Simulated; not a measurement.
System: BN, space group Fmm2 (No. 42).

Structure:
```yaml
crystal:
  lattice:
    - [0.00000, 0.00000, 4.33766]
    - [2.50768, 3.33948, 2.16883]
    - [-2.50768, 3.33948, 2.16883]
  atoms:
    - { symbol: B, position: [0.50011, 0.75000, 0.25000] }
    - { symbol: B, position: [0.50011, 0.25000, 0.75000] }
    - { symbol: B, position: [0.00011, 0.50000, 0.50000] }
    - { symbol: B, position: [0.00011, 0.00000, 0.00000] }
    - { symbol: N, position: [0.16659, 0.75000, 0.25000] }
    - { symbol: N, position: [0.16659, 0.25000, 0.75000] }
    - { symbol: N, position: [0.66659, 0.50000, 0.50000] }
    - { symbol: N, position: [0.66659, 0.00000, 0.00000] }
```

Calculation: one atom of a crystal moved along a line, all else fixed, by plane-wave density functional theory with PAW datasets, free energies less that of the undisturbed cell; scalar-relativistic. Level: PBE with D3(BJ), no spin polarisation.

wave cutoff 420 eV; k mesh 6×6×6; occupations Gaussian; smearing width 0.05 eV; k shift (0, 0, 0) (mesh steps); start relaxed; moved atom 5; direction (0.7071, 0.7071, 0) (Cartesian unit vector).

The points at displacement −0.1333, 0.0667 and 0.2 follow from computed ones by symmetry.

Describe the result: the energy change and force along the direction (sum over moved atoms) against displacement. The displacement takes the values −0.2000, −0.1333, −0.0667, 0.0000, 0.0333, 0.0667, 0.1000, 0.1333, 0.1667, 0.2000 Å.

The energy rises on both sides of the starting structure, which is therefore the lowest of these points. The energy change is 0.6108 eV/cell at displacement −0.2000 Å and 0.6108 eV/cell at 0.2000 Å; the lowest computed point is at displacement 0.0000 Å (0.0000 eV/cell), in a single well. The force along the direction (sum over moved atoms) falls from 6.0 eV/Å at displacement −0.2000 Å to −6.0 eV/Å at 0.2000 Å, and changes sign near 0.000 Å. The harmonic force constant k (E = k x²/2 near the start) is 30.9 eV/Å².

| displacement (Å) | energy change (eV/cell) | force along the direction (sum over moved atoms) (eV/Å) |
| --- | --- | --- |
| −0.2000 | 0.6108 | 6.0 |
| −0.1333 | 0.2733 | 4.1 |
| −0.0667 | 0.0687 | 2.1 |
| 0.0000 | 0.0000 | 0.0 |
| 0.0333 | 0.0171 | −1.0 |
| 0.0667 | 0.0687 | −2.1 |
| 0.1000 | 0.1542 | −3.1 |
| 0.1333 | 0.2733 | −4.1 |
| 0.1667 | 0.4261 | −5.1 |
| 0.2000 | 0.6108 | −6.0 |

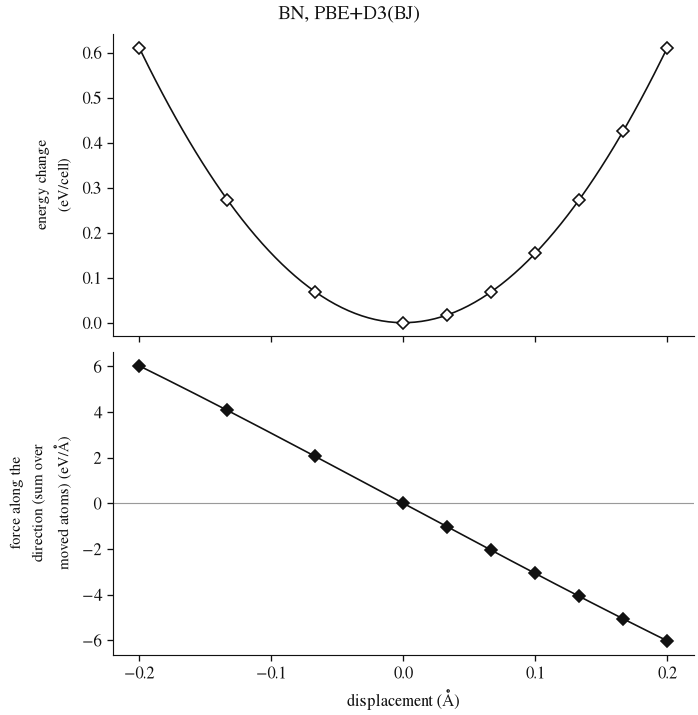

Time and hardware: 7 of the runs behind this (PBE+D3(BJ) single point; inputs of 8 atoms) needed 10 to 18 s of wall time each (median 15 s), on one thread of Intel Xeon Platinum 8259CL (Skylake/Cascade Lake). Launch command: `dft run input.yaml --threads 1 --pin off --max-ram 2560MiB --backend cpu --events-out ev --progress --plain --runs-dir out`. The hosts were shared with other jobs. The program was a development build.
